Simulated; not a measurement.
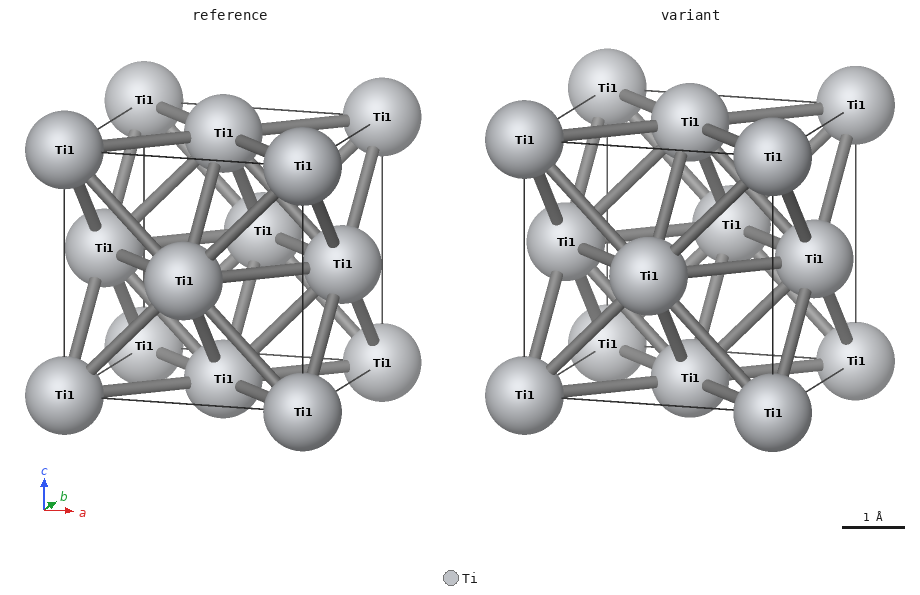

Left: a symmetric starting cell of Ti. Right: the same structure after one change, at the same scale. Style: ball-and-stick. Shown: the conventional cell (4 times the calculation's cell), slightly off an axis. Lengths and directions refer to the drawn axes.

These are results of DFT PBE, scalar-relativistic, plane waves, PAW, not measurements. (plane-wave cutoff 420 eV; k-point mesh 18 × 18 × 18; occupations gaussian; smearing width 0.1 eV; no spin polarisation)

What distinguishes the right structure from the left one?

Answer. All lengths are scaled by +4.2 % (volume +13.3 %), the atoms keeping their fractional coordinates. No relaxation follows. The starting cell wasn't computed here and needn't be at equilibrium, so the pressure needn't be due to the change alone.

And its effect?

Answer. Some distances before and after: Ti–Ti 2.871 → 2.993 Å. The space group stays Fm-3m (No. 225). The pressure is −8.0 GPa (not all of it need come from the change, since the unchanged cell can be under pressure at this level too). All forces vanish by symmetry.

Run time: the PBE single point behind this took 4.5 s (wall time) on one thread (processor not recorded). The command was `dft run input.yaml --threads 1 --pin off --max-ram 1331MiB --backend cpu --events-out ev --progress --plain --runs-dir out`. The program was a development build.
